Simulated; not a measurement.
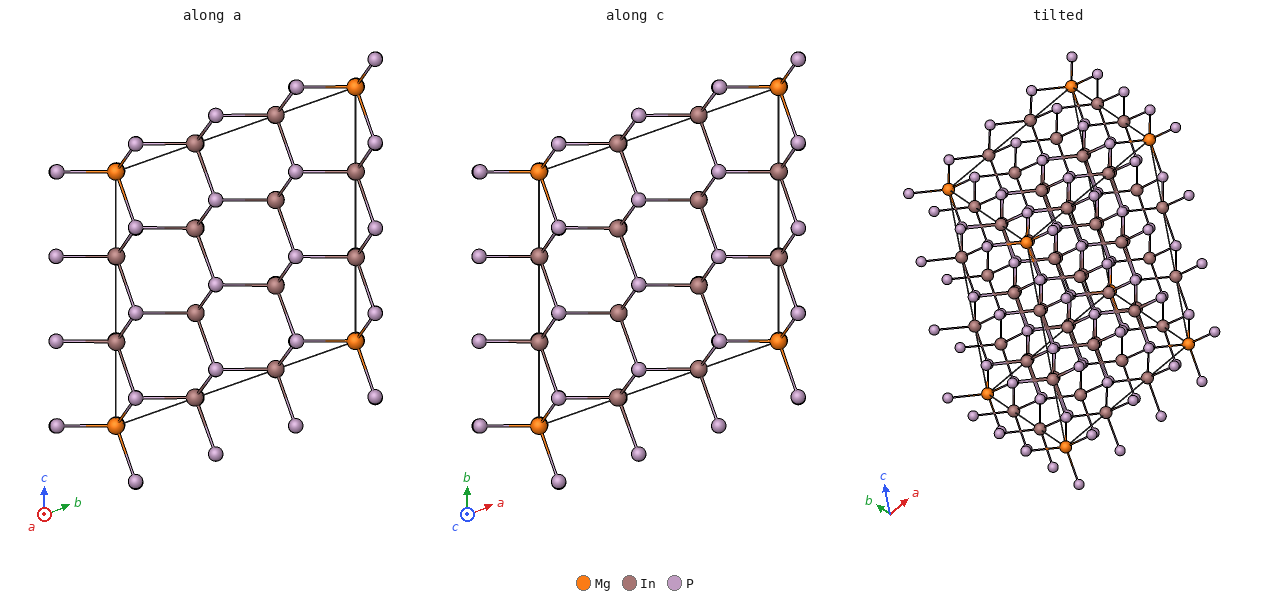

Ball-and-stick drawing of the structure, looking along the a axis, along the c axis and slightly off an axis. The frame is the simulation cell; atoms at its boundary are shown with their periodic copies. Some neighbours outside the box are added.

Chemical formula MgIn₂₆P₂₇. In the cell are 1 Mg, 26 In, 27 P, which makes 1 formula unit. The coordination shell of Mg holds four P in a tetrahedral arrangement. Each In atom has four P in a tetrahedral arrangement around it. The bonds build a three-dimensional framework.

Its origin is a structure listed in the Materials Project, repeated into a supercell with a point defect put in. The atoms were relaxed in a fixed cell with DFT PBE, scalar-relativistic, plane waves, PAW.

Cost: the PBE relaxation behind this (54 atoms in its input) took 64 s (wall time) on 8 threads of AMD EPYC 9R45 (Zen 5), with a peak memory of 14 GiB. The host was shared with other jobs. The program was a development build.
